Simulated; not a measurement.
System: VIr₃.

Space group P6_3/mmc; the calculation finds a residual pressure of about −6 GPa at this fixed cell; computed without spin polarisation. The cell comes from a database of computed structures, not from a measurement.

```cif
data_structure
_symmetry_space_group_name_H-M 'P 1'
_symmetry_Int_Tables_number 1
_cell_length_a 5.4343
_cell_length_b 5.4343
_cell_length_c 4.3342
_cell_angle_alpha 90.000
_cell_angle_beta 90.000
_cell_angle_gamma 120.000
_cell_volume 110.85
loop_
_atom_site_label
_atom_site_type_symbol
_atom_site_fract_x
_atom_site_fract_y
_atom_site_fract_z
_atom_site_occupancy
V1 V 0.33333 0.66667 0.75000 1
V2 V 0.66667 0.33333 0.25000 1
Ir1 Ir 0.16743 0.33485 0.25000 1
Ir2 Ir 0.66515 0.83257 0.25000 1
Ir3 Ir 0.16743 0.83257 0.25000 1
Ir4 Ir 0.83257 0.66515 0.75000 1
Ir5 Ir 0.33485 0.16743 0.75000 1
Ir6 Ir 0.83257 0.16743 0.75000 1
```

These are results of DFT PBEsol, scalar-relativistic, plane waves, PAW, not measurements.

**What will a map of ρ − Σ ρ(atoms) show?**

Ir–V (2.67 Å): Δρ is +0.06 e/Å³ at the midpoint. Ir–Ir (2.68 Å): Δρ is +0.05 e/Å³ at the midpoint. Over the whole cell, outside the masked cores, the largest gain lies at the edge of the masked core of Ir, and the largest loss lies there too, in other directions. The rearranged charge, half the integral of |Δρ|, is about 0.22 e an atom. Bader charges: V +1.28 and Ir −0.43 e. Among metals such charges hang on how the charge between the atoms is shared out.

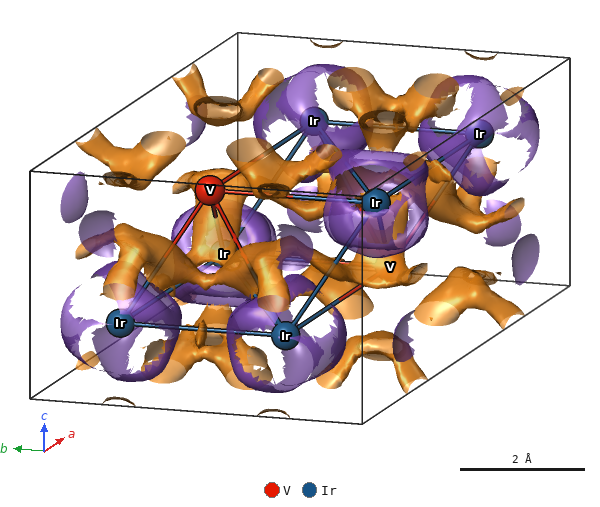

Computed deformation density: orange surfaces at +0.04 and purple ones at −0.04 e/Å³, in the conventional cell seen at an oblique angle (the regions close to the nuclei are left out).

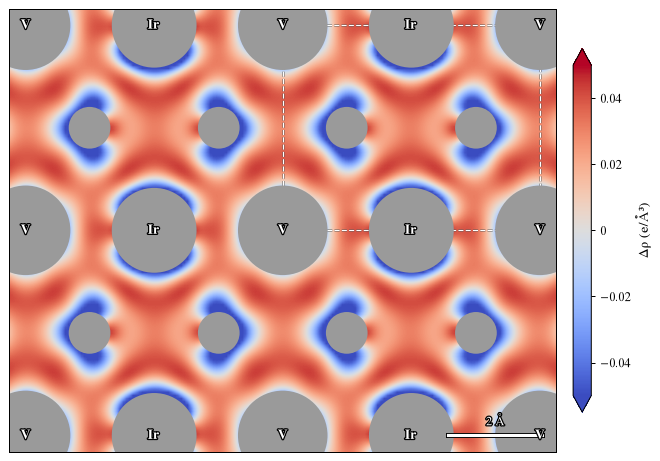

Computed deformation density: a map on the (100) plane of the conventional cell, with grey discs over the atomic cores.

Cores are masked to 0.9 Å (V) and 0.9 Å (Ir).

Core electrons are frozen (PAW), so the fields are smoothed inside the atomic spheres.

Cost of the run: 73 s on 2 threads of Arm Neoverse N1, on a shared host, peak memory 0.65 GiB.
